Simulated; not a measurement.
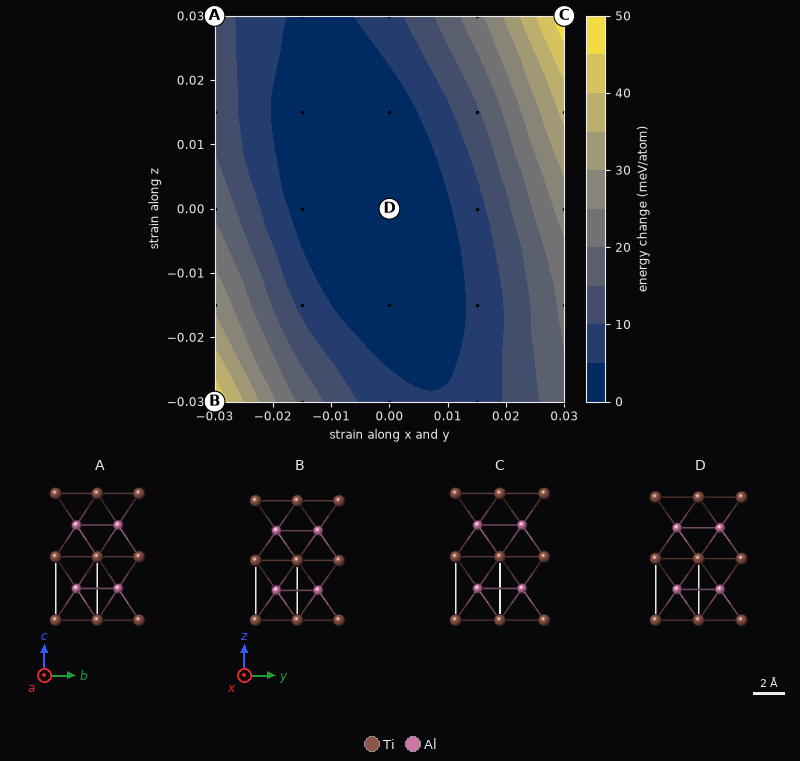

Energy scan for solid TiAl (P4/mmm), in which the cell is strained equally along x and y and separately along z, with the atoms kept at their fractional coordinates. x, y and z are the Cartesian axes of the input. The map is interpolated between the computed points (dots). The lettered frames are marked on it. A ball-and-stick model of the cell of the calculation, repeated 2 × 2 × 2 with one cell outlined, seen along the a axis.

Method: DFT PBE, scalar-relativistic, plane waves, PAW. Set-up: plane-wave cutoff 420 eV; k-point mesh 16 × 16 × 12; occupations gaussian; smearing width 0.15 eV; no spin polarisation. Energies (free energies at the smearing named) are counted from the cell as listed in its source, which wasn't relaxed.

Q: Describe the energy landscape.

A: In pairs of (strain along x and y; strain along z): the lowest computed point lies at (0.000, 0.000) (0.0 meV/atom), the highest at (0.030, 0.030) (48.5 meV/atom). The valley is tilted: raising the in-plane strain is made harder by raising the strain along z. Over the ranges scanned the energy rises more along the first axis, the in-plane strain. The pressure runs from −8.9 GPa at (0.030, 0.030) to 11.4 GPa at (−0.030, −0.030). The frames lie at A (−0.030, 0.030): 12.0 meV/atom, B (−0.030, −0.030): 43.7 meV/atom, C (0.030, 0.030): 48.5 meV/atom, D (0.000, 0.000): 0.0 meV/atom.

The computed points:

Rows: strain along x and y; columns: strain along z; values in meV/atom.

```csv
,−0.030,−0.015,0.000,0.015,0.030
−0.030,43.7,29.0,19.0,13.4,12.0
−0.015,18.7,8.8,3.1,1.6,4.1
0.000,6.9,1.5,0.0,2.3,8.3
0.015,7.2,6.1,8.4,14.2,23.4
0.030,18.3,21.2,27.2,36.3,48.5
```

Time and hardware: 25 of the runs behind this (PBE single point; inputs of 2 atoms) needed 5.7 to 17 s of wall time each (median 6.1 s), on one thread of Intel Xeon Platinum 8259CL (Skylake/Cascade Lake). Launch command: `dft run input.yaml --threads 1 --pin off --max-ram 2560MiB --backend cpu --events-out ev --progress --plain --runs-dir out`. The hosts were shared with other jobs. The program was a development build.
